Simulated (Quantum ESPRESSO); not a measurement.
Run report: HfTe$_{2}$, band-structure run (part 1 of 2)

System: HfTe$_{2}$ (P-3m1, 3 atoms in the cell).
Method: Kohn-Sham DFT of a periodic cell, PBE, PseudoDojo 0.4.1 SR PBE standard, no spin polarisation (Quantum ESPRESSO 7.5).

The structure derives from a Materials Project entry.

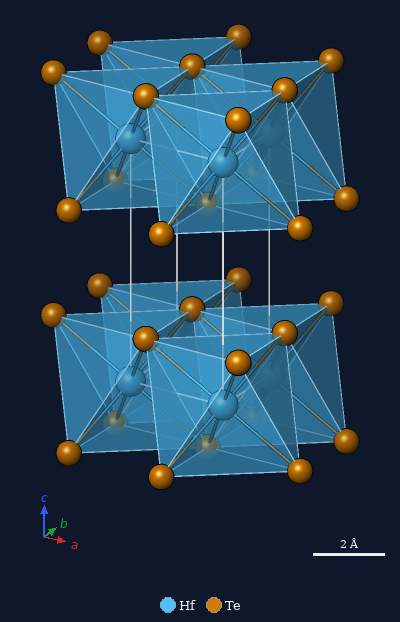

Fig. 1: The structure as given in the input (polyhedral view of the cell of the calculation, seen slightly off an axis; polyhedra are completed across the faces of the cell).

**Input file**
```
&CONTROL
  calculation = 'scf'
  prefix = 'pwscf'
  outdir = './tmp'
  pseudo_dir = './pseudo'
  tprnfor = .true.
  tstress = .true.
  disk_io = 'low'
/
&SYSTEM
  ibrav = 0
  celldm(1) = 8
  nat = 3
  ntyp = 2
  ecutwfc = 80
  nbnd = 31
  occupations = 'smearing'
  smearing = 'fd'
  degauss = 0.00367493
/
&ELECTRONS
  conv_thr = 6d-10
  electron_maxstep = 120
  mixing_beta = 0.5
/
ATOMIC_SPECIES
Hf   178.4900 Hf.upf
Te   127.6000 Te.upf
CELL_PARAMETERS alat
  0.9430678584702   0.0000000000000   0.0000000000000
 -0.4715339292469   0.8167207229361   0.0000000000000
  0.0000000000000   0.0000000000000   1.6611549413664
ATOMIC_POSITIONS crystal
Hf     0.0000000000    0.0000000000    0.0000000000
Te     0.6666666667    0.3333333333    0.7526993500
Te     0.3333333333    0.6666666667    0.2473006500
K_POINTS automatic
8 8 4 0 0 0
```

**File bands.in**
```
&CONTROL
  calculation = 'bands'
  prefix = 'pwscf'
  outdir = './tmp'
  pseudo_dir = './pseudo'
  disk_io = 'low'
  verbosity = 'high'
/
&SYSTEM
  ibrav = 0
  celldm(1) = 8
  nat = 3
  ntyp = 2
  ecutwfc = 80
  nbnd = 31
  occupations = 'smearing'
  smearing = 'fd'
  degauss = 0.00367493
/
&ELECTRONS
  conv_thr = 1d-08
  electron_maxstep = 120
  mixing_beta = 0.5
  diago_full_acc = .true.
  startingwfc = 'random'
/
ATOMIC_SPECIES
Hf   178.4900 Hf.upf
Te   127.6000 Te.upf
CELL_PARAMETERS alat
  0.9430678584702   0.0000000000000   0.0000000000000
 -0.4715339292469   0.8167207229361   0.0000000000000
  0.0000000000000   0.0000000000000   1.6611549413664
ATOMIC_POSITIONS crystal
Hf     0.0000000000    0.0000000000    0.0000000000
Te     0.6666666667    0.3333333333    0.7526993500
Te     0.3333333333    0.6666666667    0.2473006500
K_POINTS crystal
60
 0.0000000000  0.0000000000  0.0000000000 1
 0.0625000000  0.0000000000  0.0000000000 1
 0.1250000000  0.0000000000  0.0000000000 1
 0.1875000000  0.0000000000  0.0000000000 1
 0.2500000000  0.0000000000  0.0000000000 1
 0.3125000000  0.0000000000  0.0000000000 1
 0.3750000000  0.0000000000  0.0000000000 1
 0.4375000000  0.0000000000  0.0000000000 1
 0.5000000000  0.0000000000  0.0000000000 1
 0.4583333333  0.0833333333  0.0000000000 1
 0.4166666667  0.1666666667  0.0000000000 1
 0.3750000000  0.2500000000  0.0000000000 1
 0.3333333333  0.3333333333  0.0000000000 1
 0.2962962963  0.2962962963  0.0000000000 1
 0.2592592593  0.2592592593  0.0000000000 1
 0.2222222222  0.2222222222  0.0000000000 1
 0.1851851852  0.1851851852  0.0000000000 1
 0.1481481481  0.1481481481  0.0000000000 1
 0.1111111111  0.1111111111  0.0000000000 1
 0.0740740741  0.0740740741  0.0000000000 1
 0.0370370370  0.0370370370  0.0000000000 1
 0.0000000000  0.0000000000  0.0000000000 1
 0.0000000000  0.0000000000  0.1250000000 1
 0.0000000000  0.0000000000  0.2500000000 1
 0.0000000000  0.0000000000  0.3750000000 1
 0.0000000000  0.0000000000  0.5000000000 1
 0.0625000000  0.0000000000  0.5000000000 1
 0.1250000000  0.0000000000  0.5000000000 1
 0.1875000000  0.0000000000  0.5000000000 1
 0.2500000000  0.0000000000  0.5000000000 1
 0.3125000000  0.0000000000  0.5000000000 1
 0.3750000000  0.0000000000  0.5000000000 1
 0.4375000000  0.0000000000  0.5000000000 1
 0.5000000000  0.0000000000  0.5000000000 1
 0.4666666667  0.0666666667  0.5000000000 1
 0.4333333333  0.1333333333  0.5000000000 1
 0.4000000000  0.2000000000  0.5000000000 1
 0.3666666667  0.2666666667  0.5000000000 1
 0.3333333333  0.3333333333  0.5000000000 1
 0.3030303030  0.3030303030  0.5000000000 1
 0.2727272727  0.2727272727  0.5000000000 1
 0.2424242424  0.2424242424  0.5000000000 1
 0.2121212121  0.2121212121  0.5000000000 1
 0.1818181818  0.1818181818  0.5000000000 1
 0.1515151515  0.1515151515  0.5000000000 1
 0.1212121212  0.1212121212  0.5000000000 1
 0.0909090909  0.0909090909  0.5000000000 1
 0.0606060606  0.0606060606  0.5000000000 1
 0.0303030303  0.0303030303  0.5000000000 1
 0.0000000000  0.0000000000  0.5000000000 1
 0.5000000000  0.0000000000  0.5000000000 1
 0.5000000000  0.0000000000  0.3750000000 1
 0.5000000000  0.0000000000  0.2500000000 1
 0.5000000000  0.0000000000  0.1250000000 1
 0.5000000000  0.0000000000  0.0000000000 1
 0.3333333333  0.3333333333  0.0000000000 1
 0.3333333333  0.3333333333  0.1250000000 1
 0.3333333333  0.3333333333  0.2500000000 1
 0.3333333333  0.3333333333  0.3750000000 1
 0.3333333333  0.3333333333  0.5000000000 1
```

Machine: 1 thread of AMD EPYC 7571, 128 GiB of memory available, shared host.

Command:
```bash
OMP_NUM_THREADS=1 pw.x -in pw.in > pw.out
OMP_NUM_THREADS=1 pw.x -in bands.in > bands.out
```

**Log**
```
This program is part of the open-source Quantum ESPRESSO suite
     for quantum simulation of materials; please cite
         "P. Giannozzi et al., J. Phys.:Condens. Matter 21 395502 (2009);
         "P. Giannozzi et al., J. Phys.:Condens. Matter 29 465901 (2017);
         "P. Giannozzi et al., J. Chem. Phys. 152 154105 (2020);
          URL
     in publications or presentations arising from this work. More details at

     Message from routine setup:
     using ibrav=0 with symmetry is DISCOURAGED, use correct ibrav instead

     G-vector sticks info
     --------------------
     sticks:   dense  smooth     PW     G-vecs:    dense   smooth      PW
     Sum        1261    1261    361                63375    63375    9629

     Using Slab Decomposition

     bravais-lattice index     =            0
     lattice parameter (alat)  =       8.0000  a.u.
     unit-cell volume          =     655.0834 (a.u.)^3
     number of atoms/cell      =            3
     number of atomic types    =            2
     number of electrons       =        44.00
     number of Kohn-Sham states=           31
     kinetic-energy cutoff     =      80.0000  Ry
     charge density cutoff     =     320.0000  Ry
     scf convergence threshold =      6.0E-10
     mixing beta               =       0.5000
     number of iterations used =            8  plain     mixing
     Exchange-correlation= PBE
                           (   1   4   3   4   0   0   0)

     celldm(1)=   8.000000  celldm(2)=   0.000000  celldm(3)=   0.000000
     celldm(4)=   0.000000  celldm(5)=   0.000000  celldm(6)=   0.000000

     crystal axes: (cart. coord. in units of alat)
               a(1) = (   0.943068   0.000000   0.000000 )
               a(2) = (  -0.471534   0.816721   0.000000 )
               a(3) = (   0.000000   0.000000   1.661155 )

     reciprocal axes: (cart. coord. in units 2 pi/alat)
               b(1) = (  1.060369  0.612204 -0.000000 )
               b(2) = (  0.000000  1.224409  0.000000 )
               b(3) = (  0.000000 -0.000000  0.601991 )

     PseudoPot. # 1 for Hf read from file:
     Hf.upf
     Pseudo is Norm-conserving + core correction, Zval = 12.0
     Generated using ONCVPSP code by D. R. Hamann
     Using radial grid of 1656 points,  8 beta functions with:
                l(1) =   0
                l(2) =   0
                l(3) =   1
                l(4) =   1
                l(5) =   2
                l(6) =   2
                l(7) =   3
                l(8) =   3

     PseudoPot. # 2 for Te read from file:
     Te.upf
     Pseudo is Norm-conserving + core correction, Zval = 16.0
     Generated using ONCVPSP code by D. R. Hamann
     Using radial grid of 1294 points,  6 beta functions with:
                l(1) =   0
                l(2) =   0
                l(3) =   1
                l(4) =   1
                l(5) =   2
                l(6) =   2

     atomic species   valence    mass     pseudopotential
     Hf               12.00   178.49000     Hf( 1.00)
     Te               16.00   127.60000     Te( 1.00)

     12 Sym. Ops., with inversion, found

   Cartesian axes

     site n.     atom                  positions (alat units)
         1        Hf     tau(   1) = (   0.0000000   0.0000000   0.0000000  )
         2        Te     tau(   2) = (   0.4715339   0.2722402   1.2503502  )
         3        Te     tau(   3) = (  -0.0000000   0.5444805   0.4108047  )

     number of k points=    35  Fermi-Dirac smearing, width (Ry)=  0.0037
                       cart. coord. in units 2pi/alat
        k(    1) = (   0.0000000   0.0000000   0.0000000), wk =   0.0078125
        k(    2) = (   0.0000000   0.0000000   0.1504977), wk =   0.0156250
        k(    3) = (   0.0000000   0.0000000  -0.3009954), wk =   0.0078125
        k(    4) = (   0.0000000   0.1530511   0.0000000), wk =   0.0468750
        k(    5) = (   0.0000000   0.1530511   0.1504977), wk =   0.0468750
        k(    6) = (   0.0000000   0.1530511  -0.3009954), wk =   0.0468750
        k(    7) = (   0.0000000   0.3061022   0.0000000), wk =   0.0468750
        k(    8) = (   0.0000000   0.3061022   0.1504977), wk =   0.0468750
        k(    9) = (   0.0000000   0.3061022  -0.3009954), wk =   0.0468750
        k(   10) = (   0.0000000   0.4591533   0.0000000), wk =   0.0468750
        k(   11) = (   0.0000000   0.4591533   0.1504977), wk =   0.0468750
        k(   12) = (   0.0000000   0.4591533  -0.3009954), wk =   0.0468750
        k(   13) = (   0.0000000  -0.6122044   0.0000000), wk =   0.0234375
        k(   14) = (   0.0000000  -0.6122044   0.1504977), wk =   0.0468750
        k(   15) = (   0.0000000  -0.6122044  -0.3009954), wk =   0.0234375
        k(   16) = (   0.1325461   0.2295766   0.0000000), wk =   0.0468750
        k(   17) = (   0.1325461   0.2295766   0.1504977), wk =   0.0937500
        k(   18) = (   0.1325461   0.2295766  -0.3009954), wk =   0.0468750
        k(   19) = (   0.1325461   0.3826277   0.0000000), wk =   0.0937500
        k(   20) = (   0.1325461   0.3826277   0.1504977), wk =   0.0937500
        k(   21) = (   0.1325461   0.3826277  -0.3009954), wk =   0.0937500
        k(   22) = (   0.1325461   0.5356788   0.0000000), wk =   0.0937500
        k(   23) = (   0.1325461   0.5356788   0.1504977), wk =   0.0937500
        k(   24) = (   0.1325461   0.5356788  -0.3009954), wk =   0.0937500
        k(   25) = (   0.2650923   0.4591533   0.0000000), wk =   0.0468750
        k(   26) = (   0.2650923   0.4591533   0.1504977), wk =   0.0937500
        k(   27) = (   0.2650923   0.4591533  -0.3009954), wk =   0.0468750
        k(   28) = (   0.2650923   0.6122044   0.0000000), wk =   0.0468750
        k(   29) = (   0.2650923   0.6122044   0.1504977), wk =   0.0937500
        k(   30) = (   0.2650923   0.6122044  -0.3009954), wk =   0.0468750
        k(   31) = (   0.0000000   0.1530511  -0.1504977), wk =   0.0468750
        k(   32) = (   0.0000000   0.3061022  -0.1504977), wk =   0.0468750
        k(   33) = (   0.0000000   0.4591533  -0.1504977), wk =   0.0468750
        k(   34) = (  -0.1325461   0.3826277  -0.1504977), wk =   0.0937500
        k(   35) = (  -0.1325461   0.5356788  -0.1504977), wk =   0.0937500

     Dense  grid:    63375 G-vectors     FFT dimensions: (  45,  45,  75)

     Initial potential from superposition of free atoms

     starting charge      43.9977, renormalised to      44.0000
     Starting wfcs are   28 randomized atomic wfcs +    3 random wfcs

     Self-consistent Calculation

     iteration #  1     ecut=    80.00 Ry     beta= 0.50
     Davidson diagonalization with overlap
     ethr =  1.00E-02,  avg # of iterations =  5.5

     Threshold (ethr) on eigenvalues was too large:
     Diagonalizing with lowered threshold

     Davidson diagonalization with overlap
     ethr =  1.79E-04,  avg # of iterations =  3.6

     total energy              =    -532.42734897 Ry
     estimated scf accuracy    <       0.07940522 Ry

     iteration #  2     ecut=    80.00 Ry     beta= 0.50
     Davidson diagonalization with overlap
     ethr =  1.80E-04,  avg # of iterations =  2.3

     total energy              =    -532.43024453 Ry
     estimated scf accuracy    <       0.04947309 Ry

     iteration #  3     ecut=    80.00 Ry     beta= 0.50
     Davidson diagonalization with overlap
     ethr =  1.12E-04,  avg # of iterations =  2.1

     total energy              =    -532.44124178 Ry
     estimated scf accuracy    <       0.02248379 Ry

     iteration #  4     ecut=    80.00 Ry     beta= 0.50
     Davidson diagonalization with overlap
     ethr =  5.11E-05,  avg # of iterations =  1.8

     total energy              =    -532.44414391 Ry
     estimated scf accuracy    <       0.00065450 Ry

     iteration #  5     ecut=    80.00 Ry     beta= 0.50
     Davidson diagonalization with overlap
     ethr =  1.49E-06,  avg # of iterations =  6.1

     total energy              =    -532.44420050 Ry
     estimated scf accuracy    <       0.00003609 Ry

     iteration #  6     ecut=    80.00 Ry     beta= 0.50
     Davidson diagonalization with overlap
     ethr =  8.20E-08,  avg # of iterations =  2.0

     total energy              =    -532.44420833 Ry
     estimated scf accuracy    <       0.00000531 Ry

     iteration #  7     ecut=    80.00 Ry     beta= 0.50
     Davidson diagonalization with overlap
     ethr =  1.21E-08,  avg # of iterations =  2.0

     total energy              =    -532.44420905 Ry
     estimated scf accuracy    <       0.00000008 Ry

     iteration #  8     ecut=    80.00 Ry     beta= 0.50
     Davidson diagonalization with overlap
     ethr =  1.83E-10,  avg # of iterations =  3.8

     total energy              =    -532.44420908 Ry
     estimated scf accuracy    <       0.00000003 Ry

     iteration #  9     ecut=    80.00 Ry     beta= 0.50
     Davidson diagonalization with overlap
     ethr =  6.86E-11,  avg # of iterations =  2.0

     total energy              =    -532.44420909 Ry
     estimated scf accuracy    <          2.5E-09 Ry

     iteration # 10     ecut=    80.00 Ry     beta= 0.50
     Davidson diagonalization with overlap
     ethr =  5.71E-12,  avg # of iterations =  1.4

     total energy              =    -532.44420909 Ry
     estimated scf accuracy    <          7.9E-10 Ry

     iteration # 11     ecut=    80.00 Ry     beta= 0.50
     Davidson diagonalization with overlap
     ethr =  1.80E-12,  avg # of iterations =  2.0

     End of self-consistent calculation

          k = 0.0000 0.0000 0.0000 (  7933 PWs)   bands (ev):

   -53.8720 -27.2766 -27.2766 -27.2734 -27.2734 -27.2541 -27.2541 -27.2531
   -27.2531 -27.2426 -27.2416 -22.4404 -22.4333 -22.4333  -2.9173  -1.6394
     4.2296   6.9611   6.9611   8.9273   9.4500   9.4500  10.0386  10.0547
    10.0547  13.1480  13.1480  13.2861  13.5419  16.4537  16.4537

          k = 0.0000 0.0000 0.1505 (  7934 PWs)   bands (ev):

   -53.8720 -27.2768 -27.2768 -27.2733 -27.2733 -27.2540 -27.2540 -27.2532
   -27.2532 -27.2424 -27.2417 -22.4404 -22.4333 -22.4333  -2.8380  -1.7813
     4.6296   6.9778   6.9778   7.9125   9.3846   9.3846  10.0479  10.0479
    10.3847  13.3033  13.3033  13.6127  14.1524  16.4682  16.4682

          k = 0.0000 0.0000-0.3010 (  7910 PWs)   bands (ev):

   -53.8720 -27.2769 -27.2769 -27.2731 -27.2731 -27.2539 -27.2539 -27.2533
   -27.2533 -27.2422 -27.2420 -22.4404 -22.4333 -22.4333  -2.7352  -1.9437
     5.2333   6.9577   6.9951   6.9951   9.3213   9.3213  10.0407  10.0407
    10.5110  13.4699  13.4699  13.7495  15.1853  16.4397  16.4397

          k = 0.0000 0.1531 0.0000 (  7939 PWs)   bands (ev):

   -53.8718 -27.2761 -27.2760 -27.2738 -27.2728 -27.2547 -27.2544 -27.2530
   -27.2528 -27.2422 -27.2412 -22.4434 -22.4373 -22.4354  -2.7616  -1.6013
     4.4268   6.5906   7.0092   8.0875   8.8247   8.9427   9.9143  10.5811
    10.6499  12.6458  13.0746  14.1568  14.5776  16.1413  17.0299

          k = 0.0000 0.1531 0.1505 (  7918 PWs)   bands (ev):
```

Timing: the PBE band structure behind this (3 atoms in its input) took 11 min (wall time) on one thread of AMD EPYC 7571. The machine was shared, so the time is rough.
